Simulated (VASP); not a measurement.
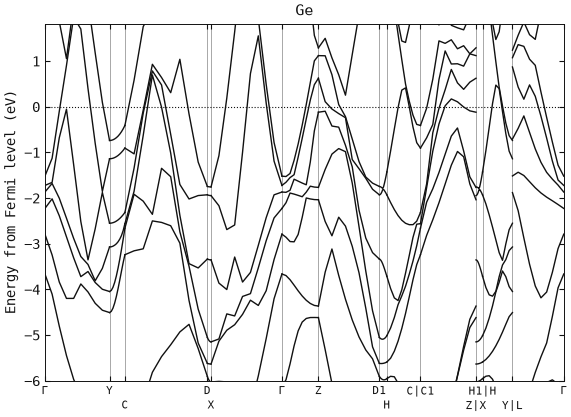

Band structure. Energies are counted from the Fermi level.

The material is Ge, space group Fmmm, 4 atoms in the primitive cell; a = 5.87 Å, b = 5.75 Å, c = 3.90 Å, α = 72.06°, β = 68.71°, γ = 39.23°.

VASP 6.6.1; AM05, VASP PAW PBE potentials, release 64 (Ge_d), no spin polarisation, no spin-orbit coupling, 5×5×5 k mesh, 520 eV cutoff, Fermi-Dirac smearing of 0.05 eV.

> Does this material conduct, going by its bands?

A metal: bands cross the Fermi level along this path.

The PAW data sets were made with another functional. The k mesh is thin for a metal, so its Fermi level is uncertain by some hundredths of an eV. The cell is at −4 GPa in this functional. This isn't the form of Ge at room conditions, which is diamond. Bands are joined in order of energy, so crossings between the computed points show as kinks or gaps. In reduced coordinates of the cell that was run, Y is (0.5, 0, 0.5), C is (0.5, 0.108, 0.608), D is (0.029, 0.5, 0.529), X is (0, 0.5, 0.5), Z is (0.5, 0.5, 0), D1 is (0.971, 0.5, 0.471), H is (0.91, 0.41, 0.5), C1 is (0.5, 0.892, 0.392), H1 is (0.09, 0.59, 0.5) and L is (0.5, 0.5, 0.5).

Time and hardware: the AM05 band structure behind this (4 atoms in its input) needed 6.9 min of wall time on one MPI rank of Intel Xeon Platinum 8559C (Emerald Rapids). Command: `mpirun -np 1 vasp_std > vasp.out`. The host was shared with other jobs, which can slow a run.
